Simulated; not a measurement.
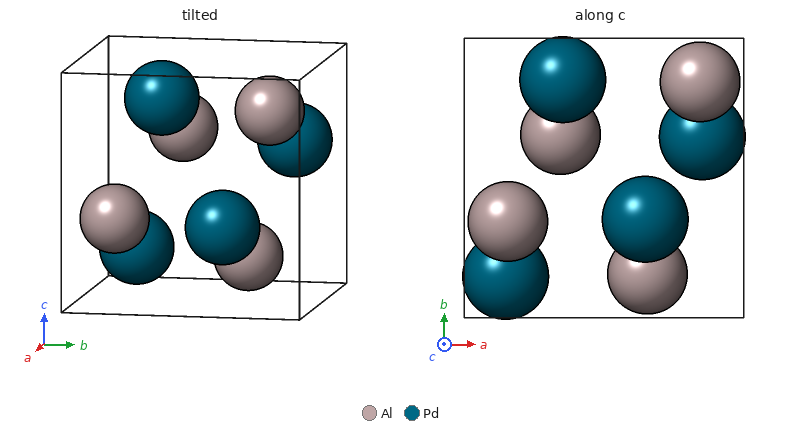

Structure drawing (spheres-only), viewed slightly off an axis and along the c axis. The wireframe shows the conventional unit cell. Cell: a = 4.91 Å, b = 4.91 Å, c = 4.91 Å, α = 90.00°, β = 90.00°, γ = 90.00°.

The structure comes from a structure listed in the Materials Project. Earlier steps of the study may have refined or changed the cell and positions. It went into a calculation with the program.

> Describe the arrangement of the atoms.

Formula: AlPd. Its lattice is primitive cubic, its space group P2_13 (No. 198). One cell contains 4 Al, 4 Pd, 8 atoms in all. The Al atoms are each bonded to seven Pd at about 2.6 to 2.7 Å. About every Pd there are seven Al at about 2.6 to 2.7 Å. Not all metal-metal contacts are counted.

Run with DFT PBE, scalar-relativistic, plane waves, PAW and these settings: a kinetic-energy cutoff of 420 eV, Brillouin-zone sampling on an 8×8×8 mesh, Gaussian smearing of 0.1 eV, no spin polarisation.

> Does it come out as a metal, or with a gap?

A metal: bands cross the Fermi level.

> What charge does Bader's analysis assign to each element?

Al +1.68 e; Pd -1.68 e.

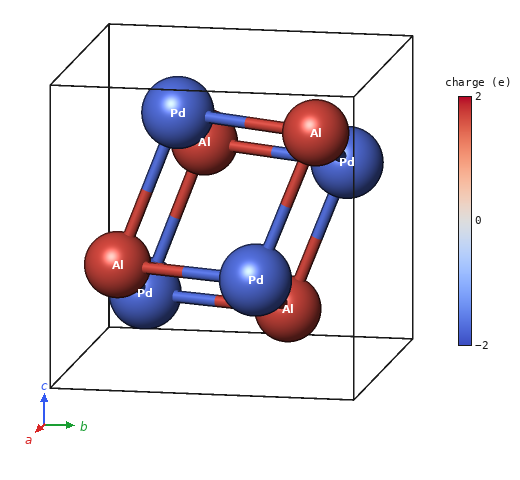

The atoms coloured by those charges. The run's cell of 8 atoms is drawn.

> Is the structure relaxed at this level of theory?

Yes. The largest force is 0.01 eV/Å. The pressure is 0.0 GPa, close to zero.

The PBE single point behind this (8 atoms in its input) took 97 s of wall time on 2 threads of Arm Neoverse V2. Command: `dft run input.yaml --threads 2 --pin off --max-ram 5120MiB --backend cpu --events-out ev --progress --plain --runs-dir out`. The host was shared with other jobs. The program was a development build.
